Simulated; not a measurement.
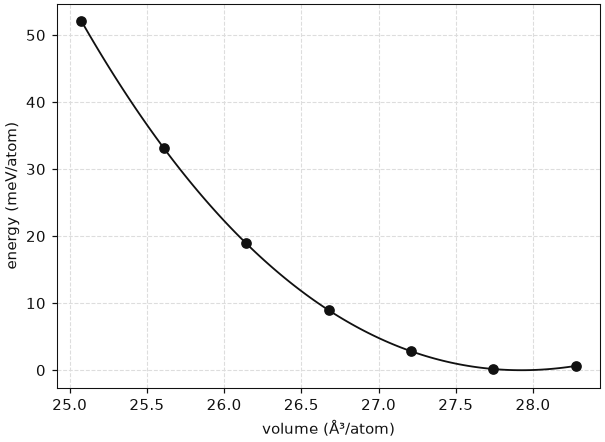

The plot gives the computed energy against volume for SnSe, space group Pnma (No. 62).

Starting cell:
```cif
data_structure
_symmetry_space_group_name_H-M 'P 1'
_symmetry_Int_Tables_number 1
_cell_length_a 11.4200
_cell_length_b 4.1900
_cell_length_c 4.4600
_cell_angle_alpha 90.000
_cell_angle_beta 90.000
_cell_angle_gamma 90.000
_cell_volume 213.41
loop_
_atom_site_label
_atom_site_type_symbol
_atom_site_fract_x
_atom_site_fract_y
_atom_site_fract_z
_atom_site_occupancy
Sn1 Sn 0.87700 0.75000 0.90900 1
Sn2 Sn 0.62300 0.25000 0.40900 1
Sn3 Sn 0.37700 0.75000 0.59100 1
Sn4 Sn 0.12300 0.25000 0.09100 1
Se1 Se 0.64300 0.75000 0.98400 1
Se2 Se 0.85700 0.25000 0.48400 1
Se3 Se 0.14300 0.75000 0.51600 1
Se4 Se 0.35700 0.25000 0.01600 1
```

Computed with an electronic-structure code: plane-wave DFT, no spin polarisation; energies at scaled volumes of the given cell, shape and fractions fixed, counted from the fit's minimum, third-order Birch-Murnaghan fit. Level: PBE.

| setting | value |
| --- | --- |
| k mesh | 3×6×6 |
| occupations | Fermi–Dirac |
| smearing width | 0.05 eV |
| potentials | built-in PAW small core |
| wave cutoff | 420 eV |
| density cutoff | 1680 eV |

From this curve and the settings, what does the calculation give for the pressure at the same points?

The pressure falls from 6.44 GPa at volume 25.08 Å³/atom to −0.58 GPa at 28.28 Å³/atom, and changes sign near 27.93 Å³/atom.

```json
{"volume (Å³/atom)": "25.08", "pressure (GPa)": "6.44"}
{"volume (Å³/atom)": "25.61", "pressure (GPa)": "4.95"}
{"volume (Å³/atom)": "26.14", "pressure (GPa)": "3.61"}
{"volume (Å³/atom)": "26.68", "pressure (GPa)": "2.39"}
{"volume (Å³/atom)": "27.21", "pressure (GPa)": "1.30"}
{"volume (Å³/atom)": "27.74", "pressure (GPa)": "0.31"}
{"volume (Å³/atom)": "28.28", "pressure (GPa)": "-0.58"}
```

Caveats: the atomic fractions, and in a volume scan the shape, are frozen while scaling, which makes layered, chain and framework solids too stiff.

Run time: the PBE equation of state behind this (8 atoms in its input) took 2 min on 2 threads of Arm Neoverse V1. The host was shared, and the program was a development build.
